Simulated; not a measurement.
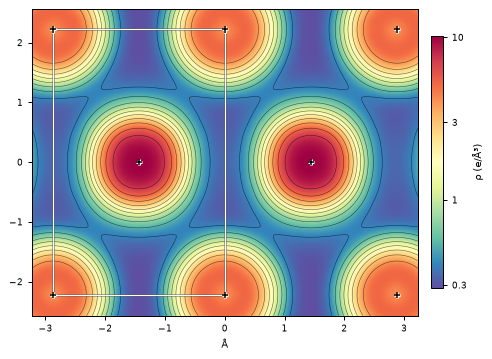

The valence electron density on a plane through atoms (crosses mark nuclei in the plane).

All numbers below come from an electronic-structure code, DFT r2SCAN, scalar-relativistic, plane waves, PAW.

Candidates:
A. MgPd, a = 3.00 Å, b = 3.00 Å, c = 3.32 Å, α = 90.00°, β = 90.00°, γ = 90.00°. Space group P4/mmm; changed on purpose from its base cell (strain -0.050 along x and y, +0.050 along z, atoms carried along); computed pressure about 6 GPa in this cell.
B. NbRu, a = 2.88 Å, b = 2.88 Å, c = 3.38 Å, α = 90.00°, β = 90.00°, γ = 90.00°. Space group P4/mmm; changed on purpose from its base cell (strain -0.040 along x and y, +0.000 along z, atoms carried along); computed pressure about 37 GPa in this cell; computed without spin polarisation.
C. Sb, a = 3.10 Å, b = 3.10 Å, c = 5.76 Å, α = 90.00°, β = 90.00°, γ = 120.00°. Space group P6₃/mmc; changed on purpose from its base cell (strain -0.080 along x and y, +0.080 along z, atoms carried along); computed pressure about 12 GPa in this cell.

### Which system is this?

Candidate B: NbRu on the (101) plane of the conventional cell, which holds Nb and Ru. Nb–Ru (2.65 Å): ρ at the midpoint is about 0.41 e/Å³. Nb–Nb (2.88 Å): ρ is about 0.29 e/Å³ halfway.

Timing: 3 timed runs behind this (r2SCAN single point; inputs of 2 atoms) took 12 to 25 s of wall time each, on one thread of virtual AMD Turin (Zen 5). Launch command: `dft run input.yaml --threads 1 --pin off --max-ram 2560MiB --backend cpu --events-out ev --progress --plain --runs-dir out`. The hosts were shared with other jobs. The program was a development build.
